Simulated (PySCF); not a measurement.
## What a change does: single-point calculation on AlP

System: AlP (2 atoms in the cell).
Method of run 1: Kohn-Sham DFT of a periodic cell in Gaussian orbitals, PBEsol, DZVP-MOLOPT-SR/GTH-PBE, no spin polarisation (PySCF 2.14.0).

The structure derives from an entry of the Crystallography Open Database. Its volume is 0.94 times that of the source entry. Text and figures count atoms from 1; the logs count them from 0 in places.

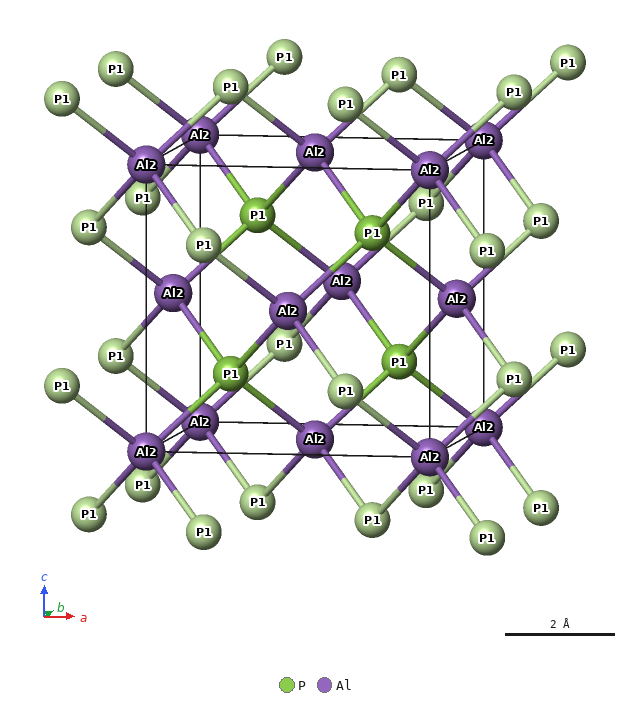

**Figure 1.** The structure (ball-and-stick view of the cell 4 times as large as that of the calculation, set on its symmetry axes, seen slightly off an axis; neighbours outside the cell are drawn fainter; atoms are numbered from 1 in the order of the input).

The input, run 1:
```python
import json
import numpy as np
from pyscf.pbc import gto, scf, dft, df

cell = gto.Cell()
cell.a = '''
  0.0000000000    2.6698619393    2.6698619393
  2.6698619393    0.0000000000    2.6698619393
  2.6698619393    2.6698619393    0.0000000000'''
cell.atom = '''
P    4.0047929090    4.0047929090    4.0047929090
Al   0.0000000000    0.0000000000    0.0000000000'''
cell.unit = 'A'
cell.basis = {'Al': 'DZVP-MOLOPT-SR-GTH-q3', 'P': 'DZVP-MOLOPT-SR-GTH-q5'}
cell.pseudo = {'Al': 'GTH-PBE-q3', 'P': 'GTH-PBE-q5'}
cell.ke_cutoff = 50  # hartree
cell.exp_to_discard = 0.02
cell.precision = 1e-08
cell.space_group_symmetry = True
cell.symmorphic = False
cell.max_memory = 2940  # MB
cell.verbose = 4
cell.build()

res = {}
kpts = cell.make_kpts([8, 8, 8], space_group_symmetry=True, time_reversal_symmetry=True)
cell.space_group_symmetry = False  # the mesh holds the operations; no search on the supercells of the integral code
mf = dft.KRKS(cell, kpts, xc='pbesol')
mf = mf.multigrid_numint()
mf = mf.smearing(sigma=0.00183747, method='fermi')  # hartree
mf.conv_tol = 1e-07
mf.max_cycle = 60

mf.kernel()
res.update(converged=bool(mf.converged), e_tot=mf.e_tot, nelec=cell.nelectron, nao=cell.nao, mesh=list(map(int, cell.mesh)), a=cell.lattice_vectors().tolist(), coords=cell.atom_coords().tolist(),
           mo_energy=[np.real(x).tolist() for x in mf.mo_energy], mo_occ=[np.real(x).tolist() for x in mf.mo_occ])
res.update(e_free=mf.e_free, e_zero=mf.e_zero)
res.update(kpts=kpts.kpts_scaled_ibz.tolist(), weights=kpts.weights_ibz.tolist())
res['parts'] = {k: float(np.real(v)) for k, v in mf.scf_summary.items() if np.isscalar(v)}
json.dump(res, open('results.json', 'w'))
if not mf.converged:
    raise SystemExit('SCF not converged')

print('levels (eV)')
for i, kp in enumerate(res['kpts'][:40]):
    print('k %7.4f %7.4f %7.4f  ' % tuple(kp), ' '.join('%.3f' % (x * 27.211386) for x in res['mo_energy'][i][:9]))

mf = mf.to_khf()  # unfold to the whole mesh
kpts = mf.kpts
# Mulliken populations
dm, s = np.asarray(mf.make_rdm1()), np.asarray(mf.get_ovlp())
sites = cell.aoslice_by_atom()[:, 2:]
tot = np.einsum('kij,kji->i', dm, s).real / len(kpts)
res['mulliken'] = [cell.atom_charge(i) - tot[a0:a1].sum() for i, (a0, a1) in enumerate(sites)]
print('Mulliken charges', np.round(res['mulliken'], 5))
res['done'] = True
json.dump(res, open('results.json', 'w'))
```

Command:
```bash
OMP_NUM_THREADS=2 python -u run.py > log
```

Hardware: 2 threads of Intel Xeon @ 2.50GHz (Skylake/Cascade Lake), 189 GiB of memory available, shared host.

Output, shortened to warnings, some set-up lines, iterations and results (run 1):
```
k-points in IBZ                         weights
[...]
cycle= 1 E= -8.68356011180018  delta_E= -0.0426  |g|= 0.344  |ddm|= 13.5
cycle= 2 E= -8.68400353714539  delta_E= -0.000443  |g|= 0.303  |ddm|= 1.66
cycle= 3 E= -8.68563476958799  delta_E= -0.00163  |g|= 0.00545  |ddm|= 0.779
cycle= 4 E= -8.68563582380445  delta_E= -1.05e-06  |g|= 0.000345  |ddm|= 0.0246
cycle= 5 E= -8.68563582757195  delta_E= -3.77e-09  |g|= 7.87e-06  |ddm|= 0.00161
    sigma = 0.00183747  Optimized mu = 0.235109875013  entropy = 8.96667660748e-07
nelec by numeric integration = 8.00000000000323
    Total E(T) = -8.68563582757243  Free energy = -8.68563582922003  E0 = -8.68563582839623
Extra cycle  E= -8.68563582757243  delta_E= -4.8e-13  |g|= 7.31e-06  |ddm|= 3.98e-05
converged SCF energy = -8.68563582757243
levels (eV)
k  0.0000  0.0000  0.0000   -6.190 5.736 5.736 5.736 9.519 10.377 10.377 10.377 15.193
k  0.5000  0.5000  0.0000   -3.602 0.142 3.470 3.470 7.040 8.140 17.491 17.491 18.447
k  0.5000  0.5000  0.5000   -4.333 -0.174 4.935 4.935 8.726 10.608 10.608 15.275 18.170
k  0.6250  0.6250  0.0000   -4.236 1.033 3.696 3.696 7.486 8.615 15.376 15.376 17.670
k  0.6250  0.6250  0.6250   -4.758 0.614 5.023 5.023 8.871 10.782 10.782 14.779 16.524
k  0.7500  0.3750  0.3750   -3.631 0.472 1.960 3.870 8.023 11.044 14.752 15.073 15.925
k  0.7500  0.5000  0.2500   -3.539 0.612 2.229 2.626 10.011 12.113 12.231 12.496 17.630
k  0.7500  0.7500  0.0000   -5.241 2.772 4.337 4.337 8.535 10.138 13.116 13.116 14.847
k  0.7500  0.7500  0.2500   -4.055 0.566 2.843 4.069 8.435 11.299 13.067 13.188 17.689
k  0.7500  0.7500  0.3750   -3.953 0.443 2.369 4.359 8.810 12.188 12.746 13.857 15.653
k  0.7500  0.7500  0.5000   -4.489 1.181 2.645 4.843 9.556 12.039 12.174 12.903 14.054
k  0.7500  0.7500  0.7500   -5.483 2.386 5.267 5.267 9.274 11.008 11.008 13.169 15.040
k  0.8750  0.5000  0.3750   -3.571 0.334 2.840 2.989 8.240 9.413 14.956 15.486 17.577
k  0.8750  0.5000  0.5000   -3.762 0.448 2.906 3.629 7.583 9.057 15.639 15.657 18.041
k  0.8750  0.6250  0.2500   -3.842 0.693 2.066 3.731 9.583 11.562 12.425 14.217 15.389
k  0.8750  0.6250  0.3750   -3.700 0.545 2.238 3.370 9.073 11.220 12.622 14.766 15.865
k  0.8750  0.6250  0.5000   -4.115 0.929 3.006 3.557 8.631 9.804 12.988 15.295 17.110
k  0.8750  0.6250  0.6250   -4.669 1.602 3.680 4.059 8.402 9.920 13.225 13.583 16.981
k  0.8750  0.7500  0.3750   -3.990 0.242 2.939 4.120 9.707 10.440 12.998 13.810 15.547
k  0.8750  0.7500  0.5000   -4.369 0.875 3.071 4.330 9.725 10.730 12.156 13.178 16.156
k  0.8750  0.7500  0.6250   -5.037 2.094 3.666 4.757 9.617 10.960 11.433 12.818 15.051
k  0.8750  0.8750  0.0000   -5.948 4.620 5.217 5.217 9.735 10.612 11.239 11.239 14.143
k  0.8750  0.8750  0.1250   -5.534 3.009 4.823 4.915 9.538 10.853 11.873 11.909 14.509
k  0.8750  0.8750  0.2500   -4.858 1.213 4.446 4.607 9.345 10.842 11.755 12.626 16.449
k  0.8750  0.8750  0.3750   -4.264 0.064 4.047 4.635 9.255 10.577 11.338 14.330 17.436
k  0.8750  0.8750  0.5000   -4.415 0.332 3.876 4.888 9.469 10.663 11.168 14.525 15.888
k  0.8750  0.8750  0.6250   -5.104 1.776 4.018 5.274 9.896 11.013 11.187 13.024 14.199
[...]
```

For run 2 the input was changed thus:
```diff
-  0.0000000000    2.6698619393    2.6698619393
-  2.6698619393    0.0000000000    2.6698619393
-  2.6698619393    2.6698619393    0.0000000000'''
+  0.0000000000    2.7255000000    2.7255000000
+  2.7255000000    0.0000000000    2.7255000000
+  2.7255000000    2.7255000000    0.0000000000'''
-P    4.0047929090    4.0047929090    4.0047929090
+P    4.0882500000    4.0882500000    4.0882500000
```

How does run 2 compare with run 1?

With the same functional and potentials, run 2 lies 40.9 meV per atom lower. The gap on the mesh goes from 1.30 to 1.44 eV. The volume per atom goes from 19.03 to 20.25 Å³. The number of SCF iterations is the same.

Output, shortened to warnings, some set-up lines, iterations and results (run 2):
```
k-points in IBZ                         weights
[...]
cycle= 1 E= -8.68633163628057  delta_E= -0.0774  |g|= 0.357  |ddm|= 13.3
cycle= 2 E= -8.68664930975806  delta_E= -0.000318  |g|= 0.332  |ddm|= 1.74
cycle= 3 E= -8.68863683544528  delta_E= -0.00199  |g|= 0.00704  |ddm|= 0.829
cycle= 4 E= -8.68863860313008  delta_E= -1.77e-06  |g|= 0.000352  |ddm|= 0.0298
cycle= 5 E= -8.68863860714256  delta_E= -4.01e-09  |g|= 8.33e-06  |ddm|= 0.00159
    sigma = 0.00183747  Optimized mu = 0.215073311505  entropy = 2.62387991058e-07
nelec by numeric integration = 8.0
    Total E(T) = -8.68863860714283  Free energy = -8.68863860762496  E0 = -8.68863860738389
Extra cycle  E= -8.68863860714283  delta_E= -2.65e-13  |g|= 8.18e-06  |ddm|= 4.15e-05
converged SCF energy = -8.68863860714283
levels (eV)
k  0.0000  0.0000  0.0000   -6.431 5.124 5.124 5.124 8.375 9.679 9.679 9.679 14.603
k  0.5000  0.5000  0.0000   -4.065 -0.248 2.987 2.987 6.561 7.562 16.346 16.346 17.620
k  0.5000  0.5000  0.5000   -4.732 -0.498 4.358 4.358 7.884 9.986 9.986 14.375 17.443
k  0.6250  0.6250  0.0000   -4.628 0.561 3.202 3.202 6.961 8.040 14.431 14.431 16.462
k  0.6250  0.6250  0.6250   -5.111 0.227 4.443 4.443 8.025 10.139 10.139 13.782 15.825
k  0.7500  0.3750  0.3750   -4.095 0.048 1.603 3.364 7.474 10.333 13.870 14.147 14.824
k  0.7500  0.5000  0.2500   -4.013 0.164 1.857 2.226 9.391 11.187 11.641 11.660 16.523
k  0.7500  0.7500  0.0000   -5.547 2.198 3.810 3.810 7.918 9.446 12.273 12.273 13.877
k  0.7500  0.7500  0.2500   -4.471 0.157 2.396 3.551 7.856 10.573 12.160 12.427 16.625
k  0.7500  0.7500  0.3750   -4.383 0.051 1.951 3.823 8.203 11.366 12.002 12.948 14.967
k  0.7500  0.7500  0.5000   -4.863 0.723 2.222 4.276 8.877 11.254 11.410 11.940 13.493
k  0.7500  0.7500  0.7500   -5.773 1.893 4.678 4.678 8.415 10.306 10.306 12.128 14.442
k  0.8750  0.5000  0.3750   -4.039 -0.076 2.409 2.556 7.685 8.765 14.027 14.599 16.484
k  0.8750  0.5000  0.5000   -4.206 0.027 2.473 3.137 7.064 8.436 14.645 14.741 16.935
k  0.8750  0.6250  0.2500   -4.282 0.255 1.691 3.247 8.955 10.808 11.595 13.473 14.400
k  0.8750  0.6250  0.3750   -4.156 0.119 1.850 2.912 8.471 10.496 11.801 13.932 14.889
k  0.8750  0.6250  0.5000   -4.521 0.468 2.560 3.086 8.047 9.151 12.141 14.368 16.132
k  0.8750  0.6250  0.6250   -5.022 1.103 3.188 3.545 7.813 9.273 12.334 12.759 15.889
k  0.8750  0.7500  0.3750   -4.418 -0.125 2.469 3.609 9.044 9.726 12.181 12.981 14.692
k  0.8750  0.7500  0.5000   -4.753 0.448 2.605 3.802 9.058 9.994 11.367 12.380 15.305
k  0.8750  0.7500  0.6250   -5.360 1.578 3.181 4.196 8.947 10.078 10.794 11.994 14.250
k  0.8750  0.8750  0.0000   -6.204 3.991 4.640 4.640 9.059 9.505 10.490 10.490 13.589
k  0.8750  0.8750  0.1250   -5.819 2.464 4.267 4.337 8.834 9.916 11.106 11.198 13.732
k  0.8750  0.8750  0.2500   -5.199 0.778 3.887 4.059 8.608 10.084 11.046 11.860 15.513
k  0.8750  0.8750  0.3750   -4.666 -0.282 3.509 4.081 8.500 9.883 10.675 13.458 16.542
k  0.8750  0.8750  0.5000   -4.800 -0.037 3.354 4.316 8.667 9.996 10.511 13.581 15.200
k  0.8750  0.8750  0.6250   -5.423 1.305 3.501 4.678 9.043 10.317 10.483 12.103 13.628
[...]
```

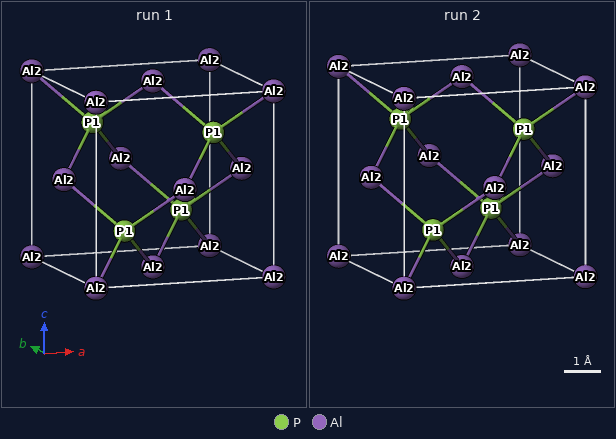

**Figure 2.** The two input geometries at one scale (ball-and-stick view of the cell 4 times as large as that of the calculation, set on its symmetry axes, seen slightly off an axis). The atoms keep their places relative to the cell (all moves are under 0.005 Å). The volume changes by +6.4 %, with a = b = c 5.340 → 5.451 Å (+2.1 %). Among the contacts that change: P1–Al2 2.312 → 2.360 Å.

The two runs side by side:

```tsv
quantity	run 1	run 2
outcome	converged	converged
free energy per atom (eV)	−118.1741	−118.2150
gap on the mesh (eV)	1.30	1.44
volume per atom (Å³)	19.03	20.25
SCF iterations	5	5
irreducible k-points	29	29
basis functions	26	26
wall time (shared host)	2.9 min	2.5 min
```
